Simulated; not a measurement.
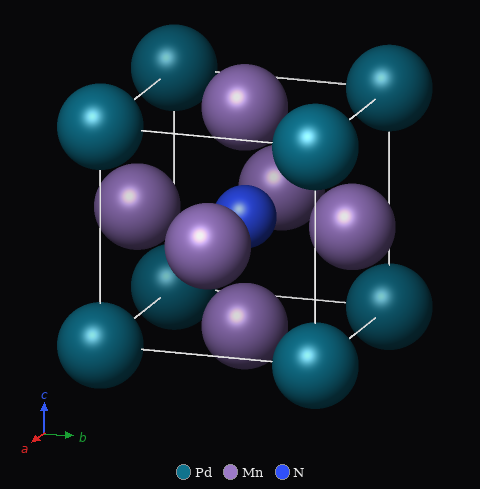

A spheres-only rendering, viewed slightly off an axis. The lines enclose the conventional unit cell; boundary atoms appear with their images. Cell: a = 4.03 Å, b = 4.03 Å, c = 4.03 Å, α = 90.00°, β = 90.00°, γ = 90.00°.

The model is a structure as deposited in the Crystallography Open Database, scaled to 103.6 % of the listed volume; its atoms and cell weren't optimised. A calculation with the program used it as input.

Q: State composition, symmetry and coordination.

A: Its composition is Mn₃PdN. Space group: Pm-3m (No. 221). Lattice: primitive cubic. Among the common structure types it is cubic antiperovskite. It has 5 atoms to the cell (3 Mn, 1 Pd, 1 N). The coordination shell of Mn holds two N in a linear arrangement at about 2.0 Å. N bonds to six Mn in an octahedral arrangement at about 2.0 Å. Some metal-metal contacts may not be counted.

The numbers come from DFT, PAW plane waves, HSE06, using a 420 eV plane-wave basis, 3×3×3 k-mesh, Fermi-Dirac smearing of 0.1 eV, collinear spins.

Q: Which atoms carry magnetic moments in this run, and how do they order?

A: The state reached is ferrimagnetic. Sizes: Mn 3.6 μB; net moment 4.0 μB in the run's cell of 5 atoms.

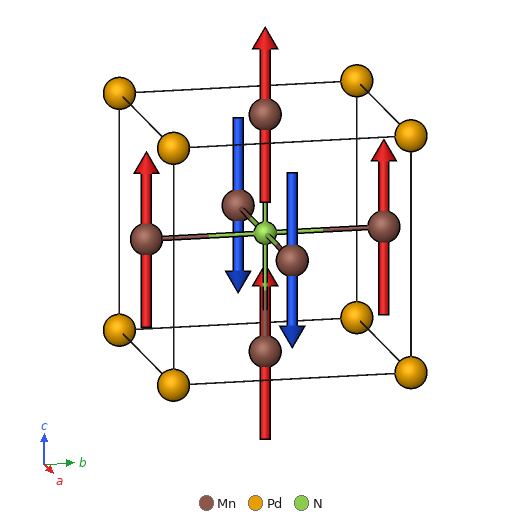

Site moments above 0.25 μB as arrows, small induced ones on non-metal atoms left out (red along the largest or up, blue against, purple across). The run's cell of 5 atoms is drawn.

Q: What does the calculation say: metal or gapped?

A: No gap: in this calculation bands cross the Fermi level.

Q: What are the atomic charges by Bader's partition?

A: Mn +0.96 e; Pd -1.17 e; N -1.70 e.

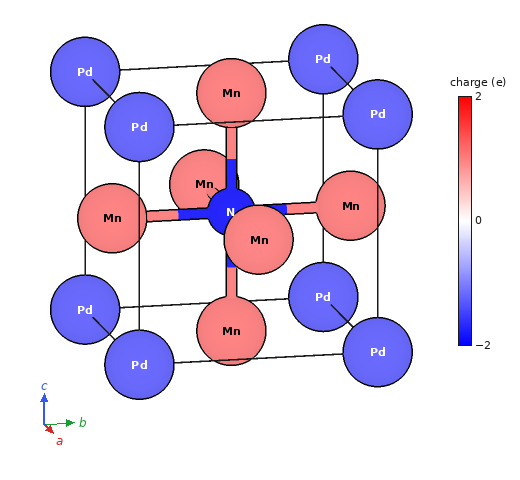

The atoms coloured by those charges. The run's cell of 5 atoms is drawn.

Q: Is this the optimised geometry for these settings?

A: No. All forces vanish to within 0.01 eV/Å. The pressure is 3.9 GPa, so the cell would expand.

Time and hardware: the run behind this (5 atoms in its input) took 50 s of wall time on 2 threads (processor not recorded). The program was a development build.
